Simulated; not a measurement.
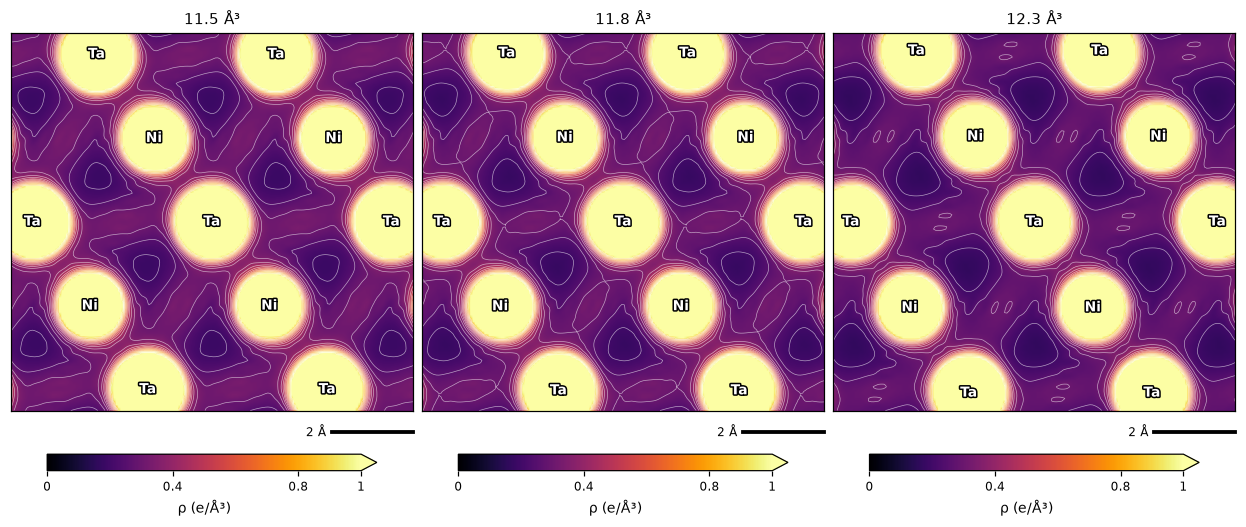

TaNi3. The valence electron density of cells scaled evenly to different volumes (given per atom above each panel), on the (001) plane of each (indices in the axes of the cell below), at one length scale and on one colour scale.

The program warned that a starting moment wasn't kept; spin-polarised, but the moments vanished.

Computed with Kohn-Sham DFT of a periodic cell, r2SCAN, built-in PAW.

The largest cell:

```yaml
crystal:
  lattice:
    - [-1.84907, 1.84907, 3.80061]
    - [1.84907, -1.84907, 3.80061]
    - [1.84907, 1.84907, -3.80061]
  atoms:
    - { symbol: Ta, position: [0.00000, 0.00000, 0.00000] }
    - { symbol: Ni, position: [0.50000, 0.50000, 0.00000] }
    - { symbol: Ni, position: [0.25000, 0.75000, 0.50000] }
    - { symbol: Ni, position: [0.75000, 0.25000, 0.50000] }
```

| volume (Å³/atom) | Ta–Ni contact in the plane (Å) | ρ at its midpoint (e/Å³) | pressure (GPa) | 
| --- | --- | --- | --- |
| 11.52 | 2.512 | 0.369 | 10.9 | 
| 11.77 | 2.530 | 0.357 | 5.1 | 
| 12.26 | 2.565 | 0.336 | −4.8 | 
| 12.75 | 2.598 | ? | ? | 
| 12.99 | 2.615 | 0.313 | −16.1 | 

### What values belong in the row with question marks?

Over the known rows ln ρ falls by 1.59 per Å of Ta–Ni distance (a least-squares line), which gives 0.321 e/Å³ at 2.598 Å; the calculation gives 0.316 e/Å³. For the pressure, a straight line in volume between the neighbouring rows gives −12.4 GPa; the calculation gives −12.7, lower because pressure rises ever faster on compression.

Timing: 5 timed runs behind this (r2SCAN single point; inputs of 4 atoms) took 55 to 72 s of wall time each (median 62 s), on 2 threads of Arm Neoverse V2. Launch command: `dft run input.yaml --threads 2 --pin off --max-ram 5632MiB --backend cpu --events-out ev --progress --plain --runs-dir out`. The hosts were shared, and the program was a development build.
